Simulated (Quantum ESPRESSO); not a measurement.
# Run report: YN, dielectric calculation

The run: dielectric calculation of YN (Fm-3m, 2 atoms in the cell). Method and program: Kohn-Sham DFT of a periodic cell, PW91, SG15 PBE 1.2, no spin polarisation (Quantum ESPRESSO 7.5).

The structure derives from an entry of the Crystallography Open Database.

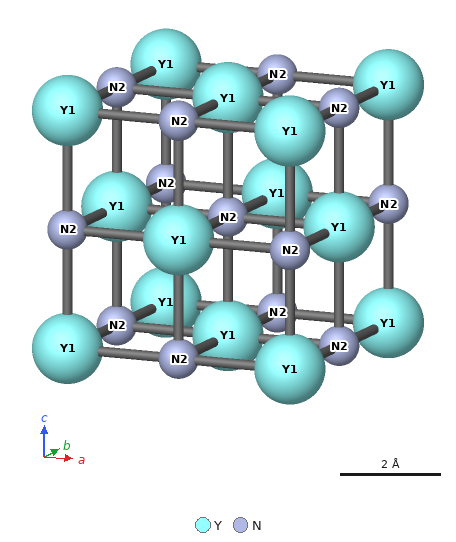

Figure 1. The structure (ball-and-stick view of the cell 4 times as large as that of the calculation, set on its symmetry axes, seen slightly off an axis; atoms are numbered from 1 in the order of the input). Near neighbours in the crystal (not all of them lie inside the picture): Y has 6 N at 2.44 Å; N has 6 Y at 2.44 Å.

Key numbers

| quantity | value |
| --- | --- |
| outcome | converged |
| space group (tolerance 0.01 Å) | Fm-3m (225) |
| electrons treated | 16 |
| free energy | −1325.4313 eV |
| Fermi energy | 12.146 eV |
| gap on the k-point mesh | 0.53 eV |
| pressure | 0.06 GPa |
| final volume | 29.36 Å³ |
| largest force (length of the vector) at the end | under 0.001 eV/Å |
| final cell | a = 3.463 Å, b = 3.463 Å, c = 3.463 Å, α = 60.00°, β = 60.00°, γ = 60.00° |
| ε∞ (xx, yy, zz) | 12.35, 12.35, 12.35 |
| Born charges (mean of the diagonal) | Y1 (4.51 e); N2 (−4.50 e) |
| hardware | 1 thread of Intel Xeon (Granite Rapids), 64 GiB of memory available, shared host |
| wall time | 4.6 min |
| peak memory | 0.09 GiB |

Notes

The record of the run, not the program, notes: potentials made for another functional. Points of doubt noted for this run: potentials made for another functional.

The input
```
&CONTROL
  calculation = 'scf'
  prefix = 'pwscf'
  outdir = './tmp'
  pseudo_dir = './pseudo'
  tprnfor = .true.
  tstress = .true.
  disk_io = 'low'
/
&SYSTEM
  ibrav = 0
  nat = 2
  ntyp = 2
  ecutwfc = 70
  nbnd = 14
  input_dft = 'pw91'
  occupations = 'smearing'
  smearing = 'fd'
  degauss = 0.00367493
/
&ELECTRONS
  conv_thr = 4d-10
  electron_maxstep = 120
  mixing_beta = 0.5
/
ATOMIC_SPECIES
Y     88.9058 Y_ONCV_PBE-1.2.upf
N     14.0070 N_ONCV_PBE-1.2.upf
CELL_PARAMETERS angstrom
   0.0000000000    2.4385000000    2.4385000000
   2.4385000000    0.0000000000    2.4385000000
   2.4385000000    2.4385000000    0.0000000000
ATOMIC_POSITIONS crystal
Y      0.0000000000    0.0000000000    0.0000000000
N      0.5000000000    0.5000000000    0.5000000000
K_POINTS automatic
10 10 10 1 1 1
```

File relax.in
```
&CONTROL
  calculation = 'vc-relax'
  prefix = 'pwscf'
  outdir = './tmp'
  pseudo_dir = './pseudo'
  tprnfor = .true.
  tstress = .true.
  disk_io = 'low'
  nstep = 40
  forc_conv_thr = 0.0001
  etot_conv_thr = 1d-06
/
&SYSTEM
  ibrav = 0
  nat = 2
  ntyp = 2
  ecutwfc = 70
  nbnd = 14
  input_dft = 'pw91'
  occupations = 'smearing'
  smearing = 'fd'
  degauss = 0.00367493
/
&ELECTRONS
  conv_thr = 4d-10
  electron_maxstep = 120
  mixing_beta = 0.5
/
&IONS
  ion_dynamics = 'bfgs'
/
&CELL
  cell_dynamics = 'bfgs'
  press = 0
  press_conv_thr = 0.2
/
ATOMIC_SPECIES
Y     88.9058 Y_ONCV_PBE-1.2.upf
N     14.0070 N_ONCV_PBE-1.2.upf
CELL_PARAMETERS angstrom
   0.0000000000    2.4385000000    2.4385000000
   2.4385000000    0.0000000000    2.4385000000
   2.4385000000    2.4385000000    0.0000000000
ATOMIC_POSITIONS crystal
Y      0.0000000000    0.0000000000    0.0000000000
N      0.5000000000    0.5000000000    0.5000000000
K_POINTS automatic
10 10 10 1 1 1
```

File scf2.in
```
&CONTROL
  calculation = 'scf'
  prefix = 'pwscf'
  outdir = './tmp'
  pseudo_dir = './pseudo'
  tprnfor = .true.
  tstress = .true.
  disk_io = 'low'
/
&SYSTEM
  ibrav = 0
  nat = 2
  ntyp = 2
  ecutwfc = 70
  nbnd = 14
  input_dft = 'pw91'
  occupations = 'fixed'
/
&ELECTRONS
  conv_thr = 1d-13
  electron_maxstep = 120
  mixing_beta = 0.5
  startingpot = 'file'
  startingwfc = 'file'
/
ATOMIC_SPECIES
Y     88.9058 Y_ONCV_PBE-1.2.upf
N     14.0070 N_ONCV_PBE-1.2.upf
CELL_PARAMETERS angstrom
   0.0000000000    2.4485418536    2.4485418536
   2.4485418536    0.0000000000    2.4485418536
   2.4485418536    2.4485418536    0.0000000000
ATOMIC_POSITIONS crystal
Y      0.0000000000    0.0000000000    0.0000000000
N      0.5000000000    0.5000000000    0.5000000000
K_POINTS automatic
10 10 10 1 1 1
```

File ph.in
```
dielectric of YN
&INPUTPH
  prefix = 'pwscf'
  outdir = './tmp'
  tr2_ph = 1d-16
  fildyn = 'dyn'
  niter_ph = 60
  alpha_mix(1) = 0.7
  epsil = .true.
  trans = .false.
  zeu = .true.
/
0.0000000000 0.0000000000 0.0000000000
```

Launch command:
```bash
OMP_NUM_THREADS=1 pw.x -in pw.in > pw.out
OMP_NUM_THREADS=1 pw.x -in relax.in > relax.out
OMP_NUM_THREADS=1 pw.x -in scf2.in > scf2.out
OMP_NUM_THREADS=1 ph.x -in ph.in > ph.out
```

Output
```
This program is part of the open-source Quantum ESPRESSO suite
     for quantum simulation of materials; please cite
         "P. Giannozzi et al., J. Phys.:Condens. Matter 21 395502 (2009);
         "P. Giannozzi et al., J. Phys.:Condens. Matter 29 465901 (2017);
         "P. Giannozzi et al., J. Chem. Phys. 152 154105 (2020);
          URL
     in publications or presentations arising from this work. More details at

     IMPORTANT: XC functional enforced from input :
     Exchange-correlation= PW91
                           (   1   4   2   2   0   0   0)
     Any further DFT definition will be discarded
     Please, verify this is what you really want

     Message from routine setup:
     using ibrav=0 with symmetry is DISCOURAGED, use correct ibrav instead

     G-vector sticks info
     --------------------
     sticks:   dense  smooth     PW     G-vecs:    dense   smooth      PW
     Sum         823     823    253                15473    15473    2733

     Using Slab Decomposition

     bravais-lattice index     =            0
     lattice parameter (alat)  =       6.5168  a.u.
     unit-cell volume          =     195.7018 (a.u.)^3
     number of atoms/cell      =            2
     number of atomic types    =            2
     number of electrons       =        16.00
     number of Kohn-Sham states=           14
     kinetic-energy cutoff     =      70.0000  Ry
     charge density cutoff     =     280.0000  Ry
     scf convergence threshold =      4.0E-10
     mixing beta               =       0.5000
     number of iterations used =            8  plain     mixing
     Exchange-correlation= PW91
                           (   1   4   2   2   0   0   0)

     celldm(1)=   6.516833  celldm(2)=   0.000000  celldm(3)=   0.000000
     celldm(4)=   0.000000  celldm(5)=   0.000000  celldm(6)=   0.000000

     crystal axes: (cart. coord. in units of alat)
               a(1) = (   0.000000   0.707107   0.707107 )
               a(2) = (   0.707107   0.000000   0.707107 )
               a(3) = (   0.707107   0.707107   0.000000 )

     reciprocal axes: (cart. coord. in units 2 pi/alat)
               b(1) = ( -0.707107  0.707107  0.707107 )
               b(2) = (  0.707107 -0.707107  0.707107 )
               b(3) = (  0.707107  0.707107 -0.707107 )

     PseudoPot. # 1 for Y  read from file:
     Y_ONCV_PBE-1.2.upf
     Pseudo is Norm-conserving, Zval = 11.0
     Generated using ONCVPSP code by D. R. Hamann
     Using radial grid of  602 points,  6 beta functions with:
                l(1) =   0
                l(2) =   0
                l(3) =   1
                l(4) =   1
                l(5) =   2
                l(6) =   2

     PseudoPot. # 2 for N  read from file:
     N_ONCV_PBE-1.2.upf
     Pseudo is Norm-conserving, Zval =  5.0
     Generated using ONCVPSP code by D. R. Hamann
     Using radial grid of  602 points,  4 beta functions with:
                l(1) =   0
                l(2) =   0
                l(3) =   1
                l(4) =   1

     atomic species   valence    mass     pseudopotential
     Y                11.00    88.90580     Y ( 1.00)
     N                 5.00    14.00700     N ( 1.00)

     48 Sym. Ops., with inversion, found

   Cartesian axes

     site n.     atom                  positions (alat units)
         1        Y      tau(   1) = (   0.0000000   0.0000000   0.0000000  )
         2        N      tau(   2) = (   0.7071068   0.7071068   0.7071068  )

     number of k points=   110  Fermi-Dirac smearing, width (Ry)=  0.0037

     Number of k-points >= 100: set verbosity='high' to print them.

     Dense  grid:    15473 G-vectors     FFT dimensions: (  36,  36,  36)

     Initial potential from superposition of free atoms

     starting charge      15.7879, renormalised to      16.0000
     Starting wfcs are random

     Self-consistent Calculation

     iteration #  1     ecut=    70.00 Ry     beta= 0.50
     Davidson diagonalization with overlap
     ethr =  1.00E-02,  avg # of iterations =  8.9

     total energy              =     -97.16695250 Ry
     estimated scf accuracy    <       0.64946541 Ry

     iteration #  2     ecut=    70.00 Ry     beta= 0.50
     Davidson diagonalization with overlap
     ethr =  4.06E-03,  avg # of iterations =  2.0

     total energy              =     -97.31347838 Ry
     estimated scf accuracy    <       0.56815933 Ry

     iteration #  3     ecut=    70.00 Ry     beta= 0.50
     Davidson diagonalization with overlap
     ethr =  3.55E-03,  avg # of iterations =  1.3

     total energy              =     -97.41402938 Ry
     estimated scf accuracy    <       0.00923923 Ry

     iteration #  4     ecut=    70.00 Ry     beta= 0.50
     Davidson diagonalization with overlap
     ethr =  5.77E-05,  avg # of iterations =  2.8

     total energy              =     -97.41554178 Ry
     estimated scf accuracy    <       0.01126306 Ry

     iteration #  5     ecut=    70.00 Ry     beta= 0.50
     Davidson diagonalization with overlap
     ethr =  5.77E-05,  avg # of iterations =  1.1

     total energy              =     -97.41712080 Ry
     estimated scf accuracy    <       0.00004675 Ry

     iteration #  6     ecut=    70.00 Ry     beta= 0.50
     Davidson diagonalization with overlap
     ethr =  2.92E-07,  avg # of iterations =  2.8

     total energy              =     -97.41714053 Ry
     estimated scf accuracy    <       0.00002659 Ry

     iteration #  7     ecut=    70.00 Ry     beta= 0.50
     Davidson diagonalization with overlap
     ethr =  1.66E-07,  avg # of iterations =  2.0

     total energy              =     -97.41714204 Ry
     estimated scf accuracy    <       0.00001032 Ry

     iteration #  8     ecut=    70.00 Ry     beta= 0.50
     Davidson diagonalization with overlap
     ethr =  6.45E-08,  avg # of iterations =  2.0

     total energy              =     -97.41714307 Ry
     estimated scf accuracy    <       0.00000024 Ry

     iteration #  9     ecut=    70.00 Ry     beta= 0.50
     Davidson diagonalization with overlap
     ethr =  1.47E-09,  avg # of iterations =  1.1

     total energy              =     -97.41714308 Ry
     estimated scf accuracy    <          7.5E-09 Ry

     iteration # 10     ecut=    70.00 Ry     beta= 0.50
     Davidson diagonalization with overlap
     ethr =  4.68E-11,  avg # of iterations =  2.0

     total energy              =     -97.41714308 Ry
     estimated scf accuracy    <          3.9E-09 Ry

     iteration # 11     ecut=    70.00 Ry     beta= 0.50
     Davidson diagonalization with overlap
     ethr =  2.43E-11,  avg # of iterations =  1.1

     End of self-consistent calculation

     Number of k-points >= 100: set verbosity='high' to print the bands.

     the Fermi energy is    12.3111 ev

!    total energy              =     -97.41714308 Ry
     estimated scf accuracy    <          2.4E-11 Ry
     smearing contrib. (-TS)   =      -0.00000357 Ry
     internal energy E=F+TS    =     -97.41713952 Ry

     The total energy is F=E-TS. E is the sum of the following terms:
     one-electron contribution =      -9.29459191 Ry
     hartree contribution      =      12.94749502 Ry
     xc contribution           =     -15.43160515 Ry
     ewald contribution        =     -85.63843748 Ry

     convergence has been achieved in  11 iterations

     Forces acting on atoms (cartesian axes, Ry/au):

     atom    1 type  1   force =     0.00000000    0.00000000    0.00000000
     atom    2 type  2   force =     0.00000000    0.00000000    0.00000000

     Total force =     0.000000     Total SCF correction =     0.000000

     Computing stress (Cartesian axis) and pressure

          total   stress  (Ry/bohr**3)                   (kbar)     P=       21.16
   0.00014385  -0.00000000   0.00000000           21.16       -0.00        0.00
  -0.00000000   0.00014385   0.00000000           -0.00       21.16        0.00
   0.00000000   0.00000000   0.00014385            0.00        0.00       21.16

=------------------------------------------------------------------------------=
   JOB DONE.
=------------------------------------------------------------------------------=
```

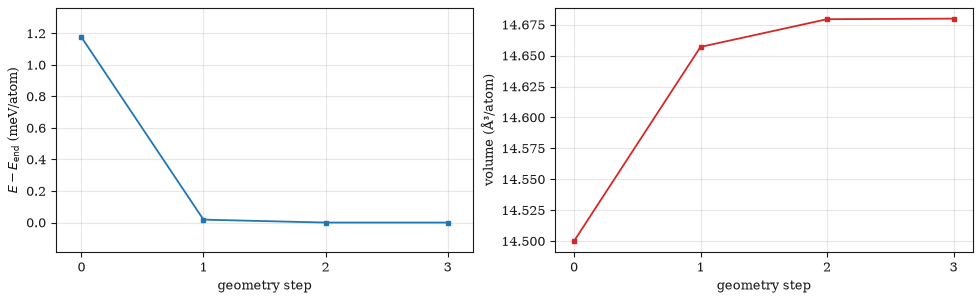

Figure 2. Progress of the relaxation, step by step (steps are counted from 0). No atom moves by more than 0.005 Å relative to the cell. After 3 geometry steps the energy has fallen by 1.2 meV per atom. All forces vanish by symmetry, so only the cell relaxes.

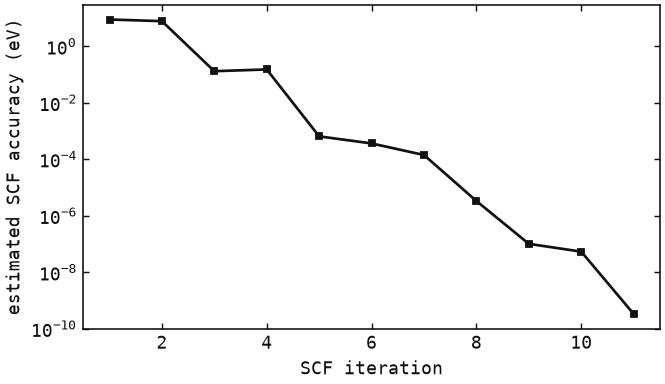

Figure 3. Convergence of the self-consistent field: estimated SCF accuracy against the iteration. The field takes 11 iterations in all.
